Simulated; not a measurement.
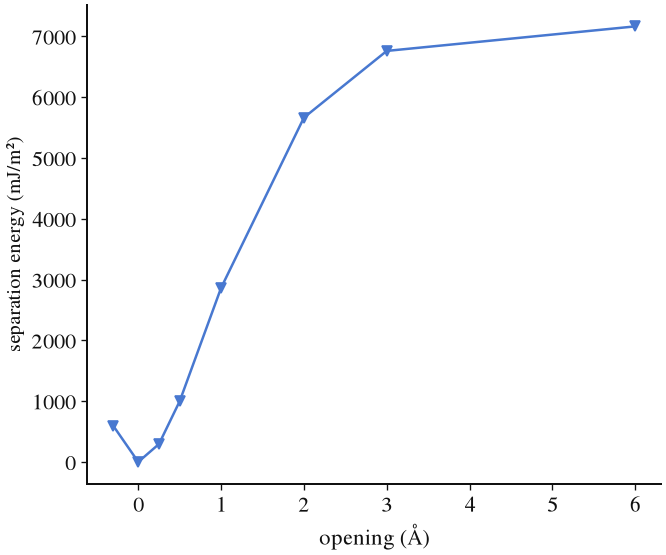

Plotted: separation energy against opening for TaRu, space group P4/mmm (No. 123).

Starting cell:
```xyz
6
Lattice="-2.1377 2.1382 0.0000 -2.1377 -2.1382 0.0000 0.0000 0.0000 10.1699" Properties=species:S:1:pos:R:3 pbc="T T T"
Ta   -2.1377    0.0000    9.3224
Ta   -2.1377    0.0000    2.5425
Ta   -2.1377    0.0000    5.9325
Ru   -4.2755    0.0000    7.6274
Ru   -4.2755    0.0000    0.8475
Ru   -4.2755    0.0000    4.2375
```

Calculation: rigid opening of a crystal across a plane by lengthening cell vector c along the normal, one cut a cell, unrelaxed, by plane-wave density functional theory with PAW datasets, free energies less that of the undisturbed cell; scalar-relativistic. Level: PBEsol, no spin polarisation.

wave cutoff 420 eV; k mesh 19×19×6; occupations Gaussian; smearing width 0.15 eV; k shift (0, 0, 0) (mesh steps); start relaxed; height of the cut 0 (fraction of cell vector c).

From this curve and the settings, what does the calculation give for the traction at the same points?

The traction goes from −45.72 GPa at opening −0.30 Å to 0.03 GPa at 6.00 Å, not monotonically, with a high of 37.60 GPa at 1.00 Å.

```
opening (Å)  traction (GPa)
      -0.30          -45.72
       0.00            0.38
       0.25           21.57
       0.50           33.31
       1.00           37.60
       2.00           17.80
       3.00            5.88
       6.00            0.03
```

Cost: 8 of the runs behind this (PBEsol single point; inputs of 6 atoms) took 32 to 84 s of wall time each (median 57 s), on 2 threads of Intel Xeon Platinum 8375C (Ice Lake). Launch command: `dft run input.yaml --threads 2 --pin off --max-ram 5120MiB --backend cpu --events-out ev --progress --plain --runs-dir out`. The hosts were shared with other jobs. The program was a development build.
